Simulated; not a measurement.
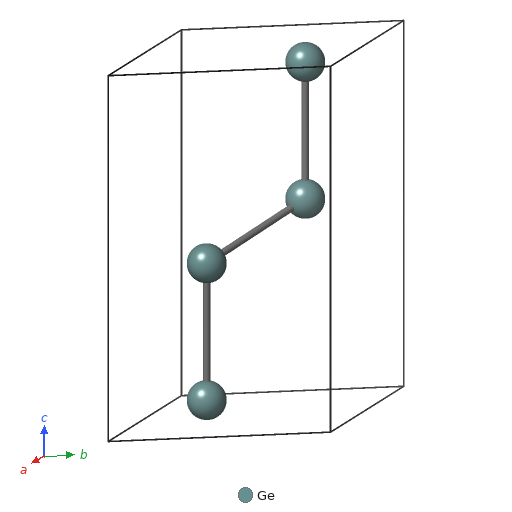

System: Ge, space group P6_3/mmc (No. 194). The picture shows the cell.

Structure:
```xyz
4
Lattice="3.9956 0.0000 0.0000 -1.9978 3.4603 0.0000 0.0000 0.0000 6.6027" Properties=species:S:1:pos:R:3 pbc="T T T"
Ge    1.9978    1.1534    0.4158
Ge    0.0000    2.3069    3.7172
Ge    1.9978    1.1534    2.8855
Ge    0.0000    2.3069    6.1869
```

Computed with an electronic-structure code: biaxial strain in the xy plane and strain along z of a crystal, fractional coordinates fixed, by plane-wave density functional theory with PAW datasets, free energies less that of the undisturbed cell. Level: r2SCAN, no spin polarisation.

```csv
setting,value
wave cutoff,500 eV
k mesh,12×12×6
occupations,Gaussian
smearing width,0.03 eV
k shift,"(0, 0, 0) (mesh steps)"
start,relaxed
```

What does the calculation give for the map of the energy change over strain zz and strain xx = yy? The grid: strain zz −0.03, −0.015, 0, 0.015, 0.03 ; strain xx = yy −0.03, −0.015, 0, 0.015, 0.03.

At the origin the energy is lower than all eight neighbouring grid points, so a minimum lies at or close to the given structure. The energy change is least, 0.00 meV/atom, at strain zz of 0 and strain xx = yy of 0, and largest, 46.02 meV/atom, at strain zz of −0.03 and strain xx = yy of −0.03. Near the origin the softest direction lies along strain zz, turned by about 5° so that strain xx = yy takes the opposite sign; the curvature across the valley is 2.1 times that along it.

Energy change (meV/atom); rows strain xx = yy, columns strain zz:
|  | −0.03 | −0.015 | 0 | 0.015 | 0.03 |
| --- | --- | --- | --- | --- | --- |
| −0.03 | 46.02 | 33.82 | 29.04 | 30.65 | 37.76 |
| −0.015 | 22.19 | 10.85 | 6.89 | 9.30 | 17.17 |
| 0 | 13.89 | 3.31 | 0.00 | 3.01 | 11.39 |
| 0.015 | 18.93 | 8.94 | 6.20 | 9.65 | 18.44 |
| 0.03 | 35.58 | 25.94 | 23.51 | 27.34 | 36.48 |

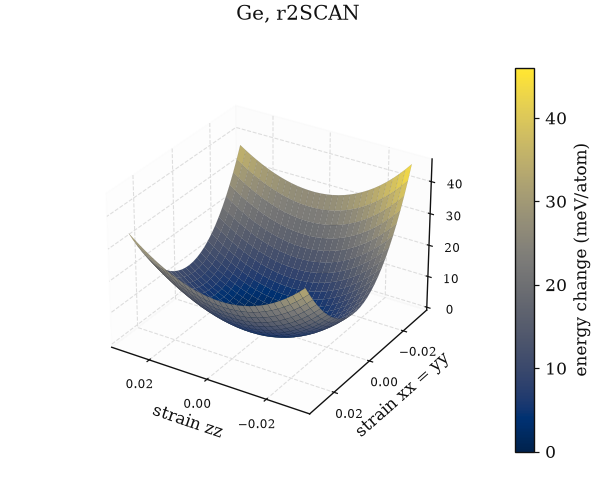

Note: gap closes along the scan on a mesh chosen for the insulator; narrow smearing for a metal.

Timing: 25 of the runs behind this (r2SCAN single point; inputs of 4 atoms) took 5.3 to 38 s of wall time each (median 6.3 s), on 1 to 2 threads of Arm Neoverse V1 or Intel Xeon 6975P-C (Granite Rapids). Launch command of the longest: `dft run input.yaml --threads 1 --pin off --max-ram 2560MiB --backend cpu --events-out ev --progress --plain --runs-dir out`. The hosts were shared with other jobs. The program was a development build.
